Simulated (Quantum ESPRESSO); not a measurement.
Electronic-structure run of Bi (part 2 of 2)

The same run, continued: Bi (Im-3m, 1 atom in the cell); Kohn-Sham DFT of a periodic cell, rPW86PBE with rVV10, SG15 PBE 1.2, no spin polarisation (Quantum ESPRESSO 7.5); cutoff 897.98 eV, 9×9×9 k-mesh, fermi-dirac of 0.05 eV. The structure derives from a Materials Project entry.

Geometry of the input (Å; fractional positions):
```
-1.9814  1.9814  1.9814
1.9814  -1.9814  1.9814
1.9814  1.9814  -1.9814
Bi 0.0000  0.0000  0.0000
```

The program's output, continued
```
   -10.6086 -10.5475 -10.4630 -10.4599 -10.3813   2.1215   7.7208  13.0042
    15.3527  19.5184  21.6286  24.4031  25.5453

          k = 0.3849 0.1925 0.1925 (  1900 PWs)   bands (ev):

   -10.5909 -10.5371 -10.4719 -10.4660 -10.4182   1.4060   9.5921  12.2126
    15.3748  20.7130  21.8678  24.9832  25.8278

          k = 0.4811 0.2887 0.1925 (  1896 PWs)   bands (ev):

   -10.5915 -10.5229 -10.4734 -10.4597 -10.4068   2.2173   8.5037  11.0696
    15.0248  20.6407  22.8457  24.8253  25.1218

          k = 0.5774 0.2887 0.2887 (  1881 PWs)   bands (ev):

   -10.5864 -10.4931 -10.4931 -10.4358 -10.4358   2.5169   9.3004   9.3004
    14.8605  21.2730  23.3116  23.3116  28.2593

          k = 0.1925 0.1925 0.1925 (  1922 PWs)   bands (ev):

   -10.5800 -10.5800 -10.4615 -10.4610 -10.4610   0.3031  11.5987  14.8988
    14.8988  22.3492  22.3492  23.8495  24.4948

          k = 0.2887 0.2887 0.1925 (  1905 PWs)   bands (ev):

   -10.5904 -10.5567 -10.4651 -10.4590 -10.4239   1.2264   9.7167  13.0568
    14.1555  22.2462  23.0530  24.7705  25.4243

          k = 0.3849 0.3849 0.1925 (  1893 PWs)   bands (ev):

   -10.5961 -10.5398 -10.4602 -10.4587 -10.4087   2.0761   8.2987  12.1357
    13.7550  21.9050  23.1342  25.5136  26.4783

          k =-0.0000-0.0000 0.1925 (  1913 PWs)   bands (ev):

   -10.5636 -10.5636 -10.5583 -10.4671 -10.4511  -0.5395  15.0382  16.2870
    16.2870  20.8717  22.6197  22.6197  23.8361

          k = 0.3849 0.2887 0.2887 (  1906 PWs)   bands (ev):

   -10.5784 -10.5368 -10.4617 -10.4616 -10.4266   2.0285   8.9920  11.3614
    13.0680  23.4942  24.5708  26.2814  26.4266

          k = 0.4811 0.3849 0.2887 (  1897 PWs)   bands (ev):

   -10.5761 -10.5125 -10.4654 -10.4574 -10.4419   2.4177   8.8204  10.4738
    12.7966  23.6557  25.4509  26.3321  26.4176

          k = 0.0000-0.0962 0.2887 (  1913 PWs)   bands (ev):

   -10.5721 -10.5447 -10.4988 -10.4812 -10.4562   0.1067  12.5575  15.0945
    15.6644  20.0758  22.0250  22.1835  25.9347

          k =-0.0000-0.1925 0.3849 (  1898 PWs)   bands (ev):

   -10.5843 -10.5392 -10.4805 -10.4637 -10.4275   1.0849   9.9016  14.0853
    15.2148  20.0189  21.5585  21.7514  26.3057

          k = 0.0962-0.0962 0.3849 (  1903 PWs)   bands (ev):

   -10.5635 -10.5286 -10.4896 -10.4704 -10.4493   0.9136  10.9149  13.2843
    15.3293  19.6076  21.1960  24.2020  25.3959

          k = 0.0000-0.2887 0.4811 (  1905 PWs)   bands (ev):

   -10.5923 -10.5462 -10.4746 -10.4641 -10.3802   2.0306   8.0544  13.5313
    14.9276  19.9571  21.2237  22.5235  24.4883

          k = 0.0962-0.1925 0.4811 (  1903 PWs)   bands (ev):

   -10.5674 -10.5310 -10.4855 -10.4686 -10.4034   1.9005   9.1033  12.0764
    15.2096  19.9039  20.8779  23.9526  24.2665

          k =-0.7698-0.2887-0.2887 (  1895 PWs)   bands (ev):

   -10.5699 -10.5345 -10.4917 -10.4573 -10.3844   2.4439   8.2149  11.7081
    15.1408  20.0261  21.4866  22.5442  24.0069

          k =-0.6736-0.1925-0.2887 (  1898 PWs)   bands (ev):

   -10.5608 -10.5230 -10.5043 -10.4388 -10.4033   2.5873   8.9465  10.1983
    15.5030  20.4247  20.4970  21.9718  27.4417

          k = 0.3849 0.3849 0.3849 (  1908 PWs)   bands (ev):

   -10.5331 -10.5331 -10.4697 -10.4586 -10.4586   2.4688   9.3453  10.9103
    10.9103  26.7415  26.7415  26.9585  28.3139

          k = 0.0000 0.0000 0.3849 (  1918 PWs)   bands (ev):

   -10.5146 -10.5146 -10.5071 -10.5019 -10.4701   0.7321  12.1806  13.9157
    13.9157  18.5735  23.9386  23.9386  25.1752

          k =-0.0000-0.0962 0.4811 (  1904 PWs)   bands (ev):

   -10.5313 -10.5191 -10.4953 -10.4771 -10.4344   1.6660  10.3591  12.9270
    13.4411  18.2918  23.3980  23.7505  23.8843

          k = 0.0000-0.1925 0.5774 (  1895 PWs)   bands (ev):

   -10.5442 -10.5256 -10.5110 -10.4567 -10.3861   2.5444   8.7447  12.3864
    13.3377  19.0576  21.4236  23.3078  23.4006

          k = 0.0962-0.0962 0.5774 (  1885 PWs)   bands (ev):

   -10.5453 -10.5211 -10.5027 -10.4450 -10.4037   2.5530   9.5829  11.3103
    13.5569  18.0978  21.1411  23.1365  26.7294

          k =-0.7698-0.1925-0.1925 (  1883 PWs)   bands (ev):

   -10.5480 -10.5341 -10.5037 -10.4263 -10.3902   3.0154   9.1321  10.6626
    13.7163  18.6851  19.6525  22.9250  26.6047

          k =-0.0000-0.0000 0.5774 (  1886 PWs)   bands (ev):

   -10.5536 -10.5254 -10.4480 -10.4480 -10.4380   2.5150  10.6023  11.9496
    11.9496  17.0516  20.9189  26.3247  26.4659

          k = 0.0000-0.0962 0.6736 (  1906 PWs)   bands (ev):

   -10.5665 -10.5522 -10.4484 -10.4237 -10.3927   3.2784   9.7438  11.4142
    11.8576  17.1319  18.7944  25.9683  26.3586

          k =-0.7698-0.0962-0.0962 (  1905 PWs)   bands (ev):

   -10.5703 -10.5703 -10.4378 -10.3957 -10.3957   3.6275  10.2511  10.2511
    12.0416  17.3331  17.3331  25.9019  28.3737

          k = 0.0000 0.0000 0.7698 (  1910 PWs)   bands (ev):

   -10.5844 -10.5800 -10.3979 -10.3979 -10.3964   3.9090  10.5787  10.8806
    10.8806  16.3029  16.9044  27.6145  29.4004

     the Fermi energy is    12.5591 ev

!    total energy              =    -136.03826093 Ry
     estimated scf accuracy    <          1.1E-10 Ry
     smearing contrib. (-TS)   =      -0.00029567 Ry
     internal energy E=F+TS    =    -136.03796526 Ry

     The total energy is F=E-TS. E is the sum of the following terms:
     one-electron contribution =     -36.97286060 Ry
     hartree contribution      =      26.14726348 Ry
     xc contribution           =     -15.87094549 Ry
     ewald contribution        =    -109.34142265 Ry

     convergence has been achieved in   8 iterations

     Forces acting on atoms (cartesian axes, Ry/au):

     atom    1 type  1   force =     0.00000000    0.00000000    0.00000000

     Total force =     0.000000     Total SCF correction =     0.000000

     Computing stress (Cartesian axis) and pressure

          total   stress  (Ry/bohr**3)                   (kbar)     P=       24.47
   0.00016635  -0.00000000  -0.00000000           24.47       -0.00       -0.00
  -0.00000000   0.00016635   0.00000000           -0.00       24.47        0.00
  -0.00000000   0.00000000   0.00016635           -0.00        0.00       24.47

=------------------------------------------------------------------------------=
   JOB DONE.
=------------------------------------------------------------------------------=
```

File pp_density.out
```
This program is part of the open-source Quantum ESPRESSO suite
     for quantum simulation of materials; please cite
         "P. Giannozzi et al., J. Phys.:Condens. Matter 21 395502 (2009);
         "P. Giannozzi et al., J. Phys.:Condens. Matter 29 465901 (2017);
         "P. Giannozzi et al., J. Chem. Phys. 152 154105 (2020);
          URL
     in publications or presentations arising from this work. More details at

     ./tmp/pwscf.save/

     IMPORTANT: XC functional enforced from input :
     Exchange-correlation= RVV10
                           (   1   4  13   4  26   0   0)
     Any further DFT definition will be discarded
     Please, verify this is what you really want

     G-vector sticks info
     --------------------
     sticks:   dense  smooth     PW     G-vecs:    dense   smooth      PW
     Sum         841     841    261                15299    15299    2587

     Using Slab Decomposition

Carrying out rVV10 run using the following parameters:
Nqs =      20    Nr_points =    1024   r_max =   100.000
b_value =  6.30000    beta =  0.00901
     q_mesh =  0.00010000  0.00030000  0.00058939  0.00100810
               0.00161396  0.00249058  0.00375900  0.00559430
               0.00824984  0.01209221  0.01765183  0.02569619
               0.03733578  0.05417739  0.07854596  0.11380545
               0.16482331  0.23864234  0.34545298  0.50000000

Gradients computed in Reciprocal space

     Calling punch_plot, plot_num =   0
     Writing data to file  density.dat
     Reading data from file  density.dat

     Writing data to be plotted to file density.cube
     Plot Type: 3D                     Output format: Gaussian cube

=------------------------------------------------------------------------------=
   JOB DONE.
=------------------------------------------------------------------------------=
```

File pp_potential.out
```
This program is part of the open-source Quantum ESPRESSO suite
     for quantum simulation of materials; please cite
         "P. Giannozzi et al., J. Phys.:Condens. Matter 21 395502 (2009);
         "P. Giannozzi et al., J. Phys.:Condens. Matter 29 465901 (2017);
         "P. Giannozzi et al., J. Chem. Phys. 152 154105 (2020);
          URL
     in publications or presentations arising from this work. More details at

     ./tmp/pwscf.save/

     IMPORTANT: XC functional enforced from input :
     Exchange-correlation= RVV10
                           (   1   4  13   4  26   0   0)
     Any further DFT definition will be discarded
     Please, verify this is what you really want

     G-vector sticks info
     --------------------
     sticks:   dense  smooth     PW     G-vecs:    dense   smooth      PW
     Sum         841     841    261                15299    15299    2587

     Using Slab Decomposition

Carrying out rVV10 run using the following parameters:
Nqs =      20    Nr_points =    1024   r_max =   100.000
b_value =  6.30000    beta =  0.00901
     q_mesh =  0.00010000  0.00030000  0.00058939  0.00100810
               0.00161396  0.00249058  0.00375900  0.00559430
               0.00824984  0.01209221  0.01765183  0.02569619
               0.03733578  0.05417739  0.07854596  0.11380545
               0.16482331  0.23864234  0.34545298  0.50000000

Gradients computed in Reciprocal space

     Calling punch_plot, plot_num =  11
     Writing data to file  potential.dat
     Reading data from file  potential.dat

     Writing data to be plotted to file potential.cube
     Plot Type: 3D                     Output format: Gaussian cube

=------------------------------------------------------------------------------=
   JOB DONE.
=------------------------------------------------------------------------------=
```

File pp_elf.out
```
This program is part of the open-source Quantum ESPRESSO suite
     for quantum simulation of materials; please cite
         "P. Giannozzi et al., J. Phys.:Condens. Matter 21 395502 (2009);
         "P. Giannozzi et al., J. Phys.:Condens. Matter 29 465901 (2017);
         "P. Giannozzi et al., J. Chem. Phys. 152 154105 (2020);
          URL
     in publications or presentations arising from this work. More details at

     ./tmp/pwscf.save/

     IMPORTANT: XC functional enforced from input :
     Exchange-correlation= RVV10
                           (   1   4  13   4  26   0   0)
     Any further DFT definition will be discarded
     Please, verify this is what you really want

     G-vector sticks info
     --------------------
     sticks:   dense  smooth     PW     G-vecs:    dense   smooth      PW
     Sum         841     841    261                15299    15299    2587

     Using Slab Decomposition

Carrying out rVV10 run using the following parameters:
Nqs =      20    Nr_points =    1024   r_max =   100.000
b_value =  6.30000    beta =  0.00901
     q_mesh =  0.00010000  0.00030000  0.00058939  0.00100810
               0.00161396  0.00249058  0.00375900  0.00559430
               0.00824984  0.01209221  0.01765183  0.02569619
               0.03733578  0.05417739  0.07854596  0.11380545
               0.16482331  0.23864234  0.34545298  0.50000000

Gradients computed in Reciprocal space

     Calling punch_plot, plot_num =   8
     Message from routine do_elf_kin:
     elf/kin + US not fully implemented
     Writing data to file  elf.dat
     Reading data from file  elf.dat

     Writing data to be plotted to file elf.cube
     Plot Type: 3D                     Output format: Gaussian cube

=------------------------------------------------------------------------------=
   JOB DONE.
=------------------------------------------------------------------------------=
```

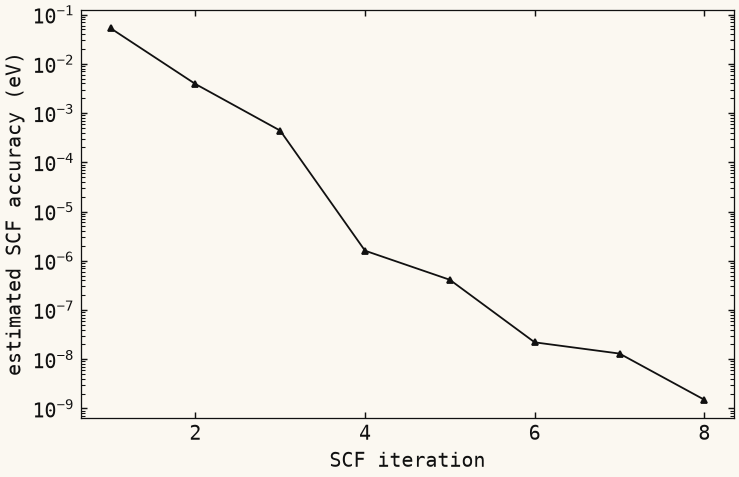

Figure 1. Convergence of the self-consistent field: estimated SCF accuracy against the iteration. The field takes 8 iterations in all.

Key numbers

| quantity | value |
| --- | --- |
| outcome | converged |
| space group (tolerance 0.01 Å) | Im-3m (229) |
| electrons treated | 15 |
| free energy | −1850.8948 eV |
| Fermi energy | 12.559 eV |
| gap on the k-point mesh | none (metallic) |
| pressure | 2.45 GPa |
| largest force (length of the vector) | under 0.001 eV/Å |
| hardware | 1 thread of Arm Neoverse V1, 24 GiB of memory available, shared host |
| wall time | 52 s |
| peak memory | 0.09 GiB |

Remarks

Further notes kept with the run: potentials made for another functional. Points of doubt noted for this run: potentials made for another functional. Spin–orbit coupling is left out, which matters for Bi.
